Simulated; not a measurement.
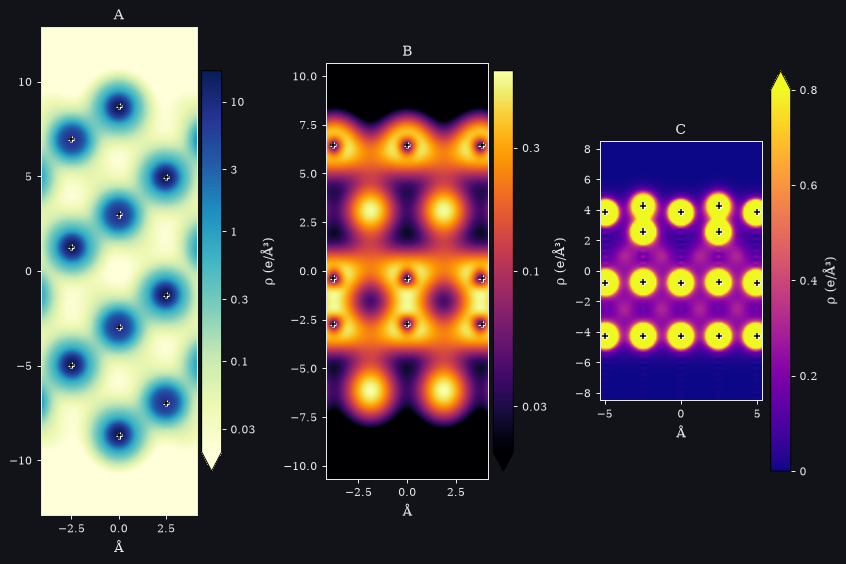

The valence charge density (pseudo) of 3 systems, each on a plane through atoms (crosses mark nuclei in the plane).

The calculation used DFT LDA, scalar-relativistic, plane waves, PAW.

System 1: Bi₂Te₃ (slab), the (110) plane of the calculation cell, a cut from vacuum to vacuum. 

```yaml
crystal:
  lattice:
    - [4.35328, 0.00000, 0.00000]
    - [-2.17664, 3.77005, 0.00000]
    - [0.00000, 0.00000, 32.38668]
  atoms:
    - { symbol: Te, position: [0.00000, 0.00000, 0.23158] }
    - { symbol: Bi, position: [0.33333, 0.66667, 0.28454] }
    - { symbol: Te, position: [0.66667, 0.33333, 0.34626] }
    - { symbol: Bi, position: [0.00000, 0.00000, 0.40799] }
    - { symbol: Te, position: [0.33333, 0.66667, 0.46095] }
    - { symbol: Te, position: [0.66667, 0.33333, 0.53905] }
    - { symbol: Bi, position: [0.00000, 0.00000, 0.59201] }
    - { symbol: Te, position: [0.33333, 0.66667, 0.65374] }
    - { symbol: Bi, position: [0.66667, 0.33333, 0.71546] }
    - { symbol: Te, position: [0.00000, 0.00000, 0.76842] }
```

System 2: Cu₁₀N (slab), the (11̄0) plane of the calculation cell, a cut from vacuum to vacuum. Relaxed with some atoms or directions held in place (force components of up to 0.3 eV/Å remain); computed without spin polarisation.

System 3: Si (slab), the (100) plane of the calculation cell, a cut from vacuum to vacuum. 

```
Si
1.0
     3.81977    0.00000    0.00000
    -1.90988    3.30802    0.00000
     0.00000    0.00000   28.25502
Si
10
Cartesian
  0.0000 2.2054 7.6664
  0.0000 0.0000 8.2782
  0.0000 0.0000 10.6341
  1.9099 1.1027 11.3938
  1.9099 1.1027 13.7393
  0.0000 2.2054 14.5157
  0.0000 2.2054 16.8612
  0.0000 0.0000 17.6210
  0.0000 0.0000 19.9769
  1.9099 1.1027 20.5886
```

**Match each panel to its system.**

Panel A is system 1, Bi₂Te₃: the plane holds Te and Bi. Bi–Te (3.04 Å): ρ at the midpoint is about 0.3 e/Å³. Panel B is system 3, Si: the plane holds Si. Si–Si (2.35 Å): ρ is about 0.56 e/Å³ halfway. Panel C is system 2, Cu₁₀N: the plane holds Cu and N. Cu–N (1.71 Å): ρ is about 1.3 e/Å³ halfway.

Wall-clock times: LDA single point (10 atoms), 91 s on one thread; LDA relaxation (2 runs, 10 to 11 atoms), 68 s to 10 min each on 1 to 2 threads. They ran on Intel Xeon at 2.1 GHz (Emerald Rapids) or Intel Xeon at 2.7 GHz. Launch command of the longest: `dft run input.yaml --threads 2 --pin off --max-ram 5120MiB --backend cpu --events-out ev --progress --plain --runs-dir out`. The times give a sense of scale, and aren't a controlled comparison. The hosts were shared with other jobs. The program was a development build.
